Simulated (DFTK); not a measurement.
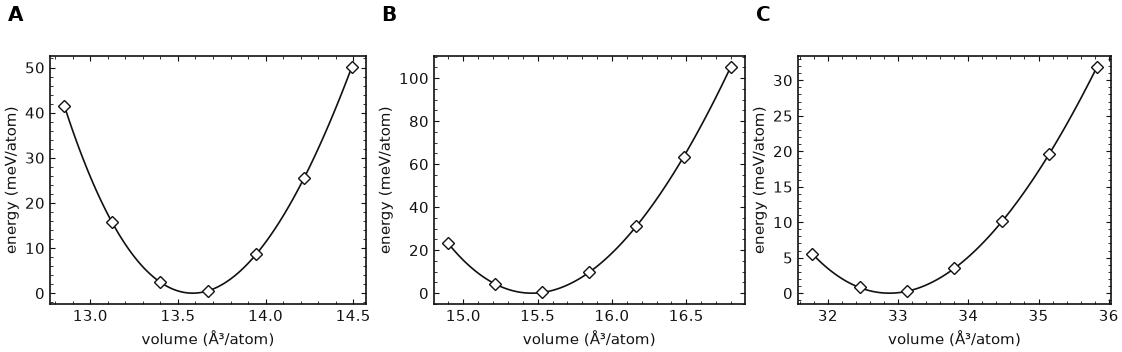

Each panel shows the energy against volume for one of these solids: Rh, Fm-3m (No. 225); Sn, Fd-3m (No. 227); W, Im-3m (No. 229).

Method: plane-wave DFT, no spin polarisation; energies at scaled volumes of the given cell, shape and fractions fixed, counted from the fit's minimum, third-order Birch-Murnaghan fit (DFTK 0.8.2). Level: LDA.

Match the panels to the solids.

Answer. A is Rh (energy from 0.49 meV/atom to 50.08 meV/atom, V0 13.58 Å³/atom, B0 301 GPa); B is W (energy from 0 meV/atom to 105 meV/atom, V0 15.46 Å³/atom, B0 338 GPa); C is Sn (energy from 0.27 meV/atom to 31.83 meV/atom, V0 32.88 Å³/atom, B0 45.4 GPa).

Run times: 3 timed runs behind this (LDA equation of state) needed 2.8 to 5.2 min of wall time each, on one thread of Intel Xeon 6975P-C (Granite Rapids) or Intel Xeon Platinum 8375C (Ice Lake). Shared hosts.
